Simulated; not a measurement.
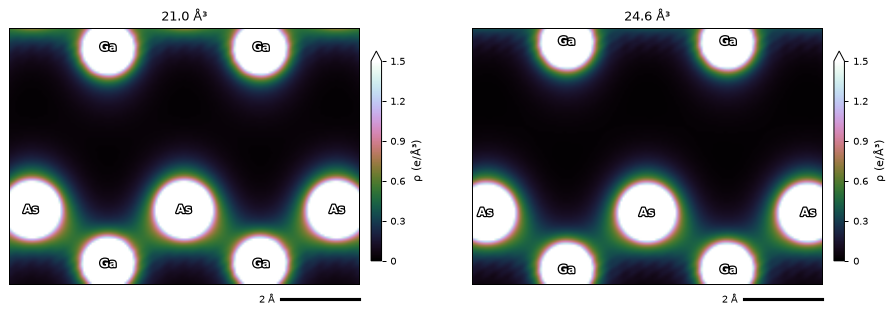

GaAs. The valence pseudo-density of cells scaled evenly to different volumes (given per atom above each panel), on the (011̄) plane of each (indices in the axes of the cell below), at one length scale and on one colour scale.

A structure from a database of computed crystals, not necessarily the ambient phase.

Method: DFT PBE, scalar-relativistic, plane waves, PAW.

In a PAW calculation such maps are meaningful between the atoms, not at the nuclei.

The largest cell:

```
Ga As
1.0
     0.00000    2.90793    2.90793
     2.90793    0.00000    2.90793
     2.90793    2.90793    0.00000
Ga As
1 1
Cartesian
  0.0000 0.0000 0.0000
  1.4540 1.4540 1.4540
```

| volume (Å³/atom) | Ga–As contact in the plane (Å) | ρ at its midpoint (e/Å³) | pressure (GPa) | 
| --- | --- | --- | --- |
| 20.96 | 2.388 | 0.547 | 10.0 | 
| 22.99 | 2.463 | ? | ? | 
| 24.59 | 2.518 | 0.448 | −2.0 | 

**Estimate the missing row, and compare with the calculation.**

Over the known rows ln ρ falls by 1.54 per Å of Ga–As distance (the line through the two), which gives 0.487 e/Å³ at 2.463 Å; the calculation gives 0.487 e/Å³. For the pressure, a straight line in volume between the neighbouring rows gives 3.3 GPa; the calculation gives 2.0, lower because pressure rises ever faster on compression.

Cost: 3 timed runs behind this (inputs of 2 atoms) took 9.1 to 15 s of wall time each, on one thread of Intel Xeon 6975P-C (Granite Rapids). Launch command: `dft run input.yaml --threads 1 --pin off --max-ram 2560MiB --backend cpu --events-out ev --progress --plain --runs-dir out`. The hosts were shared with other jobs. The program was a development build.
